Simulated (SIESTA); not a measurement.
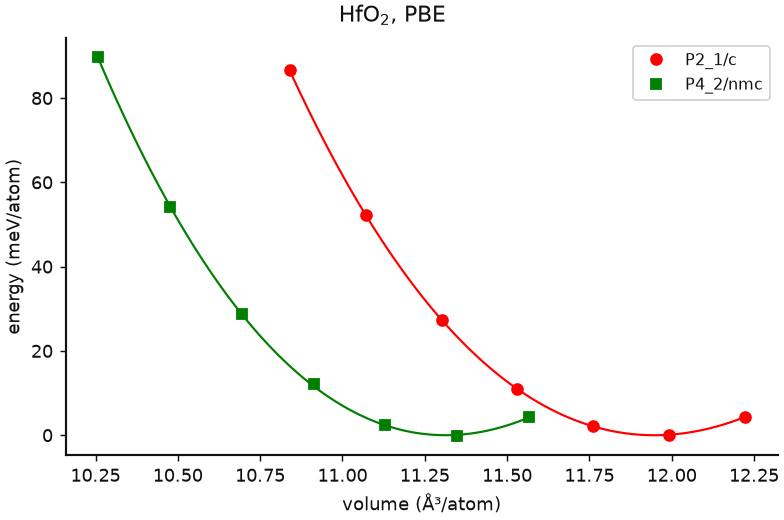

The plot gives the computed energy against volume, with one curve for each structure, for HfO₂. Each energy curve has its own zero, so the curves don't rank the structures.

Calculation (SIESTA 5.4.2): DFT in numerical atomic orbitals with pseudopotentials, no spin polarisation; energies at scaled volumes of the given cell, shape and fractions fixed, counted from the fit's minimum, third-order Birch-Murnaghan fit. Level: PBE.

occupations Fermi–Dirac; smearing width 0.05 eV.

Settings that differ: P2_1/c: k mesh 5×5×5, potentials PseudoDojo-0.4-standard,-converted-to PSML,-two-zetas-on-semicore-shells; P4_2/nmc: k mesh 6×6×4, potentials SG15-1.2,-converted-to-PSML,-two-zetas-o semicore-shells-or-PseudoDojo-by-element.

> Order the curves by fitted equilibrium volume, smallest first.

P4_2/nmc 11.313, P2_1/c 11.947 Å³/atom.

> Order the curves by fitted bulk modulus, smallest first.

P2_1/c 227.9, P4_2/nmc 247.3 GPa.

Limits of the calculation: mulliken charges mean little with such far-reaching orbitals (P2_1/c); short basis over semicore shells (P2_1/c); the atomic fractions, and in a volume scan the shape, are frozen while scaling, which makes layered, chain and framework solids too stiff.
